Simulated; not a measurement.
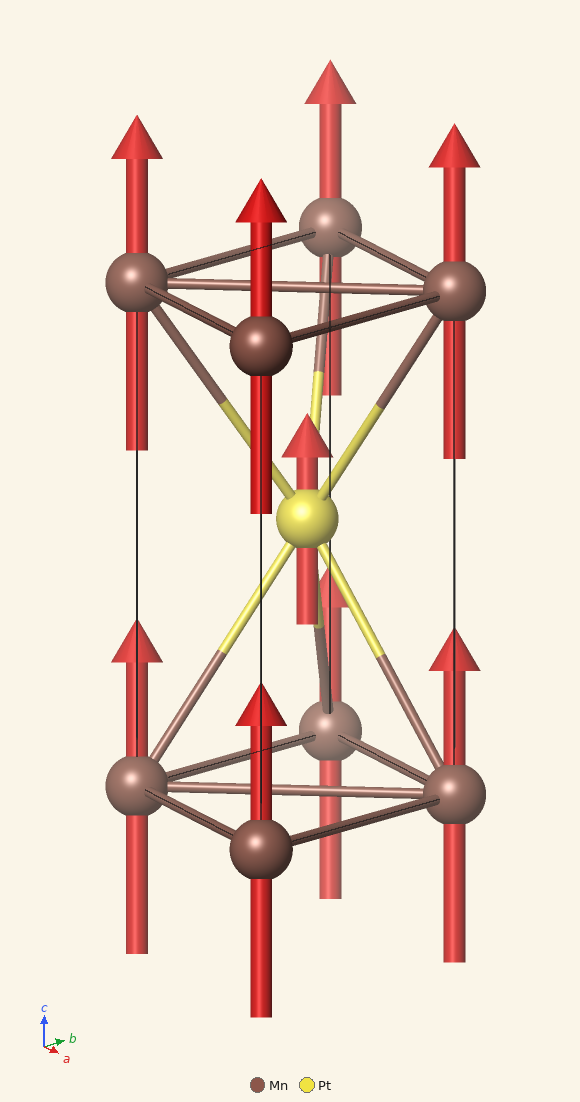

Ball-and-stick representation of a periodic structure, projected slightly off an axis. Lines trace the edges of the simulation cell. Arrows are the site magnetic moments above 0.25 μB; longer means larger, and red and blue are up and down (without spin-orbit coupling the axis itself is arbitrary).

This is the state reached for MnPt. The calculation used DFT PBE, scalar-relativistic, plane waves, PAW, with a 420 eV plane-wave basis, the zone sampled with 18×18×10 points, Gaussian smearing of 0.1 eV, collinear spins.

**Classify the order and state the moments.**

Ferromagnetic (within this cell). Site moments: 1 Mn +3.8 μB and 1 Pt +0.3 μB. The net spin moment of the whole cell is 4.2 μB.

The cell started as a structure listed in the Materials Project, with elements exchanged, so it need not be a known form of the compound. The cell was then strained or its atoms displaced on purpose. It was run through an electronic-structure code as a DFT input.

Run time: the PBE single point behind this (2 atoms in its input) took 80 s of wall time on one thread (processor not recorded). Launch command: `dft run input.yaml --threads 1 --pin off --max-ram 1331MiB --backend cpu --events-out ev --progress --plain --runs-dir out`. The program was a development build.
